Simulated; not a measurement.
**Single-point calculation of CO (part 1 of 2)**

- system: CO (P2₁3, 8 atoms in the cell)
- method: DFT, PBE, plane waves, PAW, spin-polarised

The structure derives from an entry of the Crystallography Open Database. Figures and captions count atoms from 1; the log counts them from 0 in places.

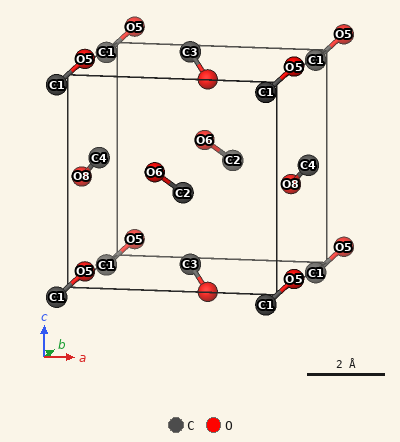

Fig. 1: The structure (ball-and-stick view of the cell of the calculation, seen slightly off an axis; atoms are numbered from 1 in the order of the input). Near neighbours in the crystal (not all of them lie inside the picture): C has 1 O at 1.06 Å; O has 1 C at 1.06 Å.

Results in brief

```json
{"quantity": "outcome", "value": "converged"}
{"quantity": "space group (tolerance 0.01 Å)", "value": "P2₁3 (198)"}
{"quantity": "electrons treated", "value": "40"}
{"quantity": "free energy", "value": "−3265.0510 eV"}
{"quantity": "Fermi energy", "value": "−0.865 eV"}
{"quantity": "gap on the k-point mesh", "value": "6.44 eV"}
{"quantity": "net moment of the cell", "value": "0.00 μB"}
{"quantity": "integrated absolute moment", "value": "0.00 μB"}
{"quantity": "pressure", "value": "14.02 GPa"}
{"quantity": "largest force (length of the vector)", "value": "10.600 eV/Å"}
{"quantity": "hardware", "value": "1 thread of Arm Neoverse V2, 24 GiB of memory available, shared host"}
{"quantity": "wall time", "value": "12 s"}
{"quantity": "peak memory", "value": "0.37 GiB"}
```

Remarks

Settings noted for this run: basis.ecutwfc set to 29.4 Ry (from 500); hamiltonian.xc set to pbe (from r2scan); magnetization set to {"spin_polarized": true} (from {"spin_polarized": false}). The program warns: the cutoff is below the recommended one; starting moments were lost or changed; no lower state was ruled out.

Input file
```yaml
crystal:
  lattice:
    - [5.63, 0.0, 0.0]
    - [0.0, 5.63, 0.0]
    - [0.0, 0.0, 5.63]
  atoms:
    - { symbol: C, position: [0.958, 0.958, 0.958], spin: 3.0 }
    - { symbol: C, position: [0.542, 0.042, 0.458], spin: 3.0 }
    - { symbol: C, position: [0.458, 0.542, 0.042], spin: 3.0 }
    - { symbol: C, position: [0.042, 0.458, 0.542], spin: 3.0 }
    - { symbol: O, position: [0.067, 0.067, 0.067], spin: 1.0 }
    - { symbol: O, position: [0.433, 0.933, 0.567], spin: 1.0 }
    - { symbol: O, position: [0.567, 0.433, 0.933], spin: 1.0 }
    - { symbol: O, position: [0.933, 0.567, 0.433], spin: 3.0 }
  symmetry: { tolerance: 0.0003 }
kpoints:
  mp_grid: { grid: [3, 3, 3], shift: [0, 0, 0] }
magnetization:
  spin_polarized: true
scf:
  occupations: { method: methfessel_paxton, width: 0.2125 }
hamiltonian:
  pseudopotentials: { kind: paw }
  xc: pbe
basis:
  ecutwfc: "29.4 Ry"
output:
  forces: true
  stress: true
  eigenvalues: true
  write_density: true
  write_potential: true
  elf: true
  volumetric_format: npy
```

Command:
```bash
dft run input.yaml --threads 1 --pin off --max-ram 2560MiB --backend cpu --events-out ev --progress --plain --runs-dir out
```

What the program printed
```
Warning: basis.ecutwfc = 400.00737781602356 eV is below the records' recommended 420 eV, and the density's cutoff is lower with it unless basis.ecutrho_ratio is high enough to keep the records' density cutoff: compare with a run at a higher cutoff
Engine: dft, aarch64-unknown-linux-gnu
Pseudopotentials: kind: paw
Pseudopotential: C, paw, valence charge 4, recommended cutoff 420 eV (normal), C.paw
Pseudopotential: O, paw, valence charge 6, recommended cutoff 420 eV (normal), O.paw
Functional definition: PBE
  parameter kappa = 0.804
  parameter beta = 0.06672455060314922
  exchange = pbe_x(kappa = kappa, mu = beta*pi^2/3)
  correlation = pbe_c(beta = beta)
Crystal: 8 atoms, lattice volume = 178.454 Å³
Basis set: ecut = 400.00737781602356 eV, 3239 PW (Γ), exchange–correlation on 80×80×80 points (8 copies of the dense FFT grid, shifted against one another)
Bands: 37, of which v1, the nominal top of the filled ones, is band 20 counted from 1 (19 counted from 0)
Symmetry: 3 space group operations
Space group: R3 (ITA 146), of the structure as read, at distance tolerance 1.7e-3 Å
Magnetic group: BNS 146.10 (UNI 1240), of the structure as read, at distance tolerance 1.7e-3 Å
k-points: 6 of 27 (time reversal used)
Non-local potential: C, projectors of the file, l = 0: 2, l = 1: 2, l = 2: 1
Non-local potential: O, projectors of the file, l = 0: 2, l = 1: 2, l = 2: 1
PAW form: soft (Blöchl's): semilocal exchange-correlation on the pseudo side does not see the compensation charge
PAW one-centre angular grid: C, 110 points (default); XC on 64 Gauss nodes
PAW one-centre angular grid: O, 110 points (default); XC on 64 Gauss nodes
Initial density: superposition of atomic densities (chi_scale 0.1, normalization cell, long waves kept (reshape's long-wave potential 0.11 eV rms))
Starting moments: Σ|m| = 18 μB on 8 of 8 sites
Initial wavefunctions: pseudopotential atomic-orbital guess
Functional: x = pbe(κ = 0.804, μ = 0.2195149727645171), c = pbe(β = 0.06672455060314922)
SCF iter   1: F=—  HF=-3250.968833 eV  |F-HF|=—  |Δ(HF+E_count)|=         —  Δρ=1.56e-1 (↑1.13e-1 ↓1.56e-1)  dr2=9.78e0  dr2_m=2.66e1  M=0.000 μB ∫|m|=1.751 μB  β_m=0.30  ethr=3.10e-3  ⟨swp⟩=7.8  Hψ=2133  notcnv=0
preconditioner: auto → Resta (q_TF=auto, 2.126 Å⁻¹)  ε∞=2.2  [insulator: Δε(μ)=3.101 eV  Ē_g=14.205 eV  σ=0.212 eV  W_gap=1.00  n_scr=26 (ndim 8)  ℏωp=15.7 eV  f_vac=0.113  D(μ)=-0.00/eV (n_scr^D=0)  ε∞_Penn≈2.2]
spin=Collinear: Resta preconditioning applied to the charge; magnetization (m = ρ↑ − ρ↓) channel mixes plain (no charge-response kernel on spin).
SCF iter   2: F=—  HF=-3257.829588 eV  |F-HF|=—  |Δ(HF+E_count)|=    6.86e0  S|Δr|=    0.00e0  Δρ=1.07e-1 (↑8.15e-2 ↓1.07e-1)  dr2=3.96e0  dr2_m=1.32e1  M=0.000 μB ∫|m|=1.375 μB  β_m=0.30  ethr=3.10e-3  ⟨swp⟩=2.4  Hψ=904  notcnv=0  defer=72
SCF iter   3: F=—  HF=-3260.914319 eV  |F-HF|=—  |Δ(HF+E_count)|=    3.08e0  S|Δr|=    0.00e0  Δρ=6.50e-2 (↑6.50e-2 ↓6.16e-2)  dr2=1.31e-1  dr2_m=6.50e0  M=0.000 μB ∫|m|=1.071 μB  β_m=0.30  ethr=3.10e-3  ⟨swp⟩=2.3  Hψ=748  notcnv=0  defer=72
SCF iter   4: F=—  HF=-3262.949186 eV  |F-HF|=—  |Δ(HF+E_count)|=    2.03e0  S|Δr|=    0.00e0  Δρ=4.54e-2 (↑4.54e-2 ↓4.45e-2)  dr2=4.32e-2  dr2_m=3.29e0  M=0.000 μB ∫|m|=0.829 μB  β_m=0.30  ethr=3.28e-4  ⟨swp⟩=2.0  Hψ=714  notcnv=0  defer=76
SCF iter   5: F=—  HF=-3263.980256 eV  |F-HF|=—  |Δ(HF+E_count)|=    1.03e0  S|Δr|=    0.00e0  Δρ=3.19e-2 (↑3.18e-2 ↓3.19e-2)  dr2=2.67e-3  dr2_m=1.66e0  M=0.000 μB ∫|m|=0.648 μB  β_m=0.30  ethr=1.08e-4  ⟨swp⟩=2.0  Hψ=560  notcnv=0  defer=76
SCF iter   6: F=—  HF=-3264.496210 eV  |F-HF|=—  |Δ(HF+E_count)|=   5.16e-1  S|Δr|=    0.00e0  Δρ=2.29e-2 (↑2.27e-2 ↓2.29e-2)  dr2=1.17e-3  dr2_m=8.50e-1  M=0.000 μB ∫|m|=0.508 μB  β_m=0.30  ethr=6.67e-6  ⟨swp⟩=2.6  Hψ=623  notcnv=0  defer=76
SCF iter   7: F=—  HF=-3264.760848 eV  |F-HF|=—  |Δ(HF+E_count)|=   2.65e-1  S|Δr|=    0.00e0  Δρ=1.64e-2 (↑1.64e-2 ↓1.63e-2)  dr2=3.63e-4  dr2_m=4.37e-1  M=0.000 μB ∫|m|=0.399 μB  β_m=0.30  ethr=2.93e-6  ⟨swp⟩=2.6  Hψ=791  notcnv=0  defer=76
Mixer restart at iter 7: flushing history
spin-set hold released at iteration 7 (site moments contracting): the magnetisation degrees of freedom join the quasi-Newton model from the next iteration; the mixer history was flushed
SCF iter   8: F=—  HF=-3264.896870 eV  |F-HF|=—  |Δ(HF+E_count)|=   1.36e-1  S|Δr|=    0.00e0  Δρ=1.18e-2 (↑1.18e-2 ↓1.18e-2)  dr2=1.45e-5  dr2_m=2.27e-1  M=0.000 μB ∫|m|=0.315 μB  β_m=0.65  ethr=9.08e-7  ⟨swp⟩=3.0  Hψ=791  notcnv=0  defer=76
SCF iter   9: F=—  HF=-3265.049811 eV  |F-HF|=—  |Δ(HF+E_count)|=   1.53e-1  S|Δr|=    0.00e0  Δρ=1.74e-3 (↑1.74e-3 ↓6.51e-4)  dr2=2.10e-3  dr2_m=2.24e-3  M=0.000 μB ∫|m|=0.063 μB  β_m=0.77  ethr=3.61e-8  ⟨swp⟩=5.0  Hψ=1144  notcnv=0  defer=76
SCF iter  10: F=—  HF=-3265.051418 eV  |F-HF|=—  |Δ(HF+E_count)|=   1.61e-3  S|Δr|=    0.00e0  Δρ=1.24e-3 (↑2.16e-4 ↓1.24e-3)  dr2=2.60e-3  dr2_m=5.72e-4  M=0.000 μB ∫|m|=0.032 μB  β_m=0.73  ethr=3.61e-8  ⟨swp⟩=3.0  Hψ=840  notcnv=0  defer=76
SCF iter  11: F=—  HF=-3265.051261 eV  |F-HF|=—  |Δ(HF+E_count)|=   1.56e-4  S|Δr|=    0.00e0  Δρ=1.73e-4 (↑1.73e-4 ↓7.31e-5)  dr2=1.55e-5  dr2_m=2.42e-5  M=0.000 μB ∫|m|=0.006 μB  β_m=0.87  ethr=3.61e-8  ⟨swp⟩=3.0  Hψ=825  notcnv=0  defer=76
SCF iter  12: F=—  HF=-3265.051045 eV  |F-HF|=—  |Δ(HF+E_count)|=   2.17e-4  S|Δr|=    0.00e0  Δρ=2.24e-5 (↑2.24e-5 ↓2.10e-5)  dr2=1.23e-6  dr2_m=4.54e-7  M=0.000 μB ∫|m|=0.001 μB  β_m=0.91  ethr=3.61e-8  ⟨swp⟩=2.4  Hψ=631  notcnv=0  defer=76
SCF iter  13: F=—  HF=-3265.051045 eV  |F-HF|=—  |Δ(HF+E_count)|=   7.75e-7  S|Δr|=    0.00e0  Δρ=2.19e-5 (↑2.00e-5 ↓2.19e-5)  dr2=2.50e-6  dr2_m=3.65e-8  M=0.000 μB ∫|m|=0.000 μB  β_m=0.91  ethr=3.07e-9  ⟨swp⟩=2.0  Hψ=598  notcnv=0  defer=76
SCF iter  14: F=—  HF=-3265.051045 eV  |F-HF|=—  |Δ(HF+E_count)|=   5.54e-7  S|Δr|=    0.00e0  Δρ=1.85e-6 (↑1.85e-6 ↓1.04e-6)  dr2=8.05e-9  dr2_m=1.03e-9  M=0.000 μB ∫|m|=0.000 μB  β_m=0.84  ethr=2.50e-10  ⟨swp⟩=13.8  Hψ=3198  notcnv=0
SCF iter  15: F=—  HF=-3265.051045 eV  |F-HF|=—  |Δ(HF+E_count)|=   1.83e-9  S|Δr|=    0.00e0  Δρ=2.33e-7 (↑1.72e-7 ↓2.33e-7)  dr2=9.20e-12  dr2_m=6.15e-11  M=0.000 μB ∫|m|=0.000 μB  β_m=0.92  ethr=2.01e-11  ⟨swp⟩=6.8  Hψ=1718  notcnv=0
SCF iter  16: F=-3265.051045 eV  HF=-3265.051045 eV  |F-HF|=4.55e-13  |Δ(HF+E_count)|=  7.50e-11  S|Δr|=    0.00e0  Δρ=1.93e-8 (↑1.93e-8 ↓1.54e-8)  dr2=7.39e-13  dr2_m=2.29e-13  M=0.000 μB ∫|m|=0.000 μB  ethr=1.00e-12  ⟨swp⟩=5.0  Hψ=1428  notcnv=0
SCF 1 converged in 16 iterations: F = -3265.051045 eV  dr2 = 7.39e-13
  greatest PAW one-centre occupation: 0.905 electrons in one spin orbital (limit 2), on the O atom at site 7 (counted from 0), in its partial waves of l = 0
```

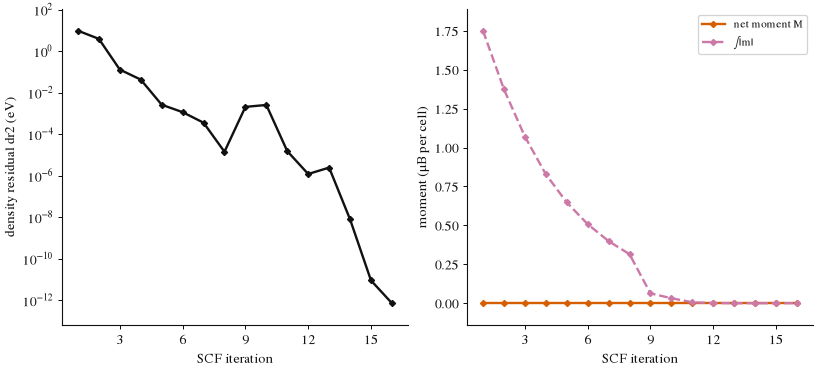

Fig. 2: Convergence of the self-consistent field: density residual dr2 and magnetic moment against the SCF iteration. The residual falls unevenly and jumps up by a factor of two or more 2 times on the way down. The net moment stays at 0.0 μB per cell, and ∫|m| falls to zero.

```
WARN: the starting moments were not kept: the SCF closed with an absolute magnetisation of 5.7e-7 μB, where they sum to 18 μB in size (8 sites). That is at most 0.1 of that sum. Measured as dr2_m measures the in/out step, that magnetisation stands 3.3e-14 eV from none, at or under the dr2_threshold of 1.0e-7 eV: it is no larger than a step whose dr2_m would equal this threshold. The system may hold no moment; this SCF shows only that its start led to no more than that. To try another start: raise the starting moments (crystal.atoms[].spin, magnetization.per_species, magnetization.initial_magnetization, or on a non-collinear deck that types none of these the spinor_matrix: blocks that start its atoms; where the total moment is fixed, keep their sum and leave initial_magnetization as it is; typed ones take the place of any that the run laid by itself, positive ones on a crystal's lanthanoids without a Hubbard term where scf.initial_density.shell_occupations: [] is typed) or, if the notice of its spin-set hold's release reads "site moments contracting" or "site moments show no strong build", lengthen the hold (scf.mixing.spin_hold: { on: { confirm: 4 } }). Each may lead to a state that holds a moment. A second SCF, from the converged charge density, with the starting moments and any scf.initial_density.shell_occupations laid on it anew, would have followed, and was not run: the deck does not ask for one (magnetization.retry_lost_moments is false, the default). To let it run, set magnetization.retry_lost_moments: true and run the deck again, where that key's refused combinations let it; where memory then withholds it, that run's warning says so.
this state was not tested for a lower state beside it, because cold or Methfessel-Paxton smearing, or corrected tetrahedra, fill the levels in a way that the test cannot read (fill_not_monotonic; see scf.lower_state_search)
SCF converged after 16 iterations
Magnetization: 0.0000 μB (20.0000 up, 20.0000 down)
Absolute magnetization: 0.0000 μB (∫|ρ↑−ρ↓|, with the PAW one-centre terms)
Spin contamination: 0.0000 ħ² per cell (⟨S²⟩ above its minimum at these occupations)
Per-site moments (μB) at R_I (Å): [(8.879401463665223e-9, 0.4384493928708271), (8.879401459045785e-9, 0.4384493928708271), (8.879401453938865e-9, 0.4384493928708271), (-1.91763478895934e-9, 0.4384493928708271), (-1.279992418316693e-8, 0.4384493928708271), (-1.2799924168626721e-8, 0.4384493928708271), (-1.2799924188008605e-8, 0.4384493928708271), (7.319988570559069e-9, 0.4384493928708271)]
Free energy (F): -3265.051045 eV
Harris-Foulkes:  -3265.051045 eV  (|F-HF|=4.55e-13)
Internal energy: -3265.051045 eV  (E = F + TS)
E sigma→0 (E₀):  -3265.051045 eV
Fermi energy:    -0.865057 eV
Step filling:    the computed levels leave a gap of 6.4391 eV = 30.3 smearing widths at the electron count; against every level under it full and every level over it empty, smearing changes F+E_penalty+E_count by +5.43e-99 meV and its σ→0 estimate by -6.19e-97 meV
```
